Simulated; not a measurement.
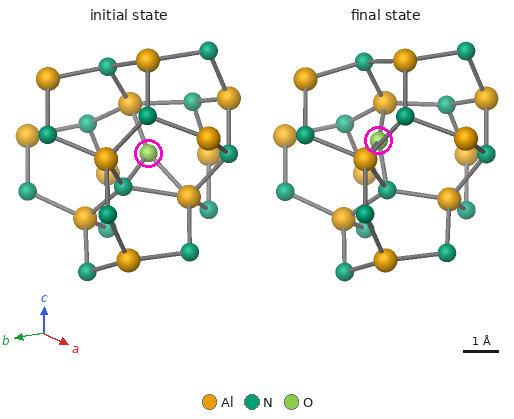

The two relaxed end points of a path for a defect cell of composition Al₁₆N₁₆O (33 atoms in the cell). Style: ball-and-stick. Shown: the atoms within 4.1 Å of the middle of the path, from a free direction. The moving atom is ringed, with any periodic copies. Bonds to atoms that aren't drawn are left out.

Theory: DFT PBE, scalar-relativistic, plane waves, PAW.

Settings: plane-wave cutoff 420 eV; k-point mesh 2 × 2 × 2; Gaussian smearing 0.02 eV; 3 movable images; climbing image.

### What barrier does the band find between them, and by what path?

The barrier is about 0.248 eV in both directions, with image 2 at the top; the ends have the same energy. The O atom travels furthest, 1.04 Å from end to end, along −a, on a path that bends up to 0.28 Å away from the straight line. At the highest image its nearest neighbour (N) is 1.50 Å away, against 1.47 Å at the start, and the surrounding atoms stand up to 0.15 Å off the mean of their end positions. The band converged in 8 iterations, with a climbing image at the top.

Energies of the converged images:

| image | path (Å) | E (eV) |
| --- | --- | --- |
| 0 | 0.00 | 0.000 |
| 1 | 0.35 | 0.100 |
| 2 | 0.70 | 0.248 |
| 3 | 1.05 | 0.100 |
| 4 | 1.39 | 0.000 |

The geometry at the top of the path:

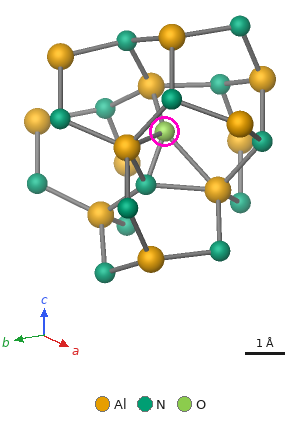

Limits of the set-up: the periodic images lie only 6.3 Å apart, so the values are limited by the cell's size.

Run time: a run of the PBE path search behind this (33 atoms in its input) needed 1.7 min on 4 threads of Arm Neoverse V2, with a peak memory of 1.7 GiB. Launch command: `dft run input.yaml --threads 4 --pin off --max-ram 8192MiB --backend cpu --events-out ev --progress --plain --runs-dir out`. The host was shared, so the time is rough. The program was a development build.
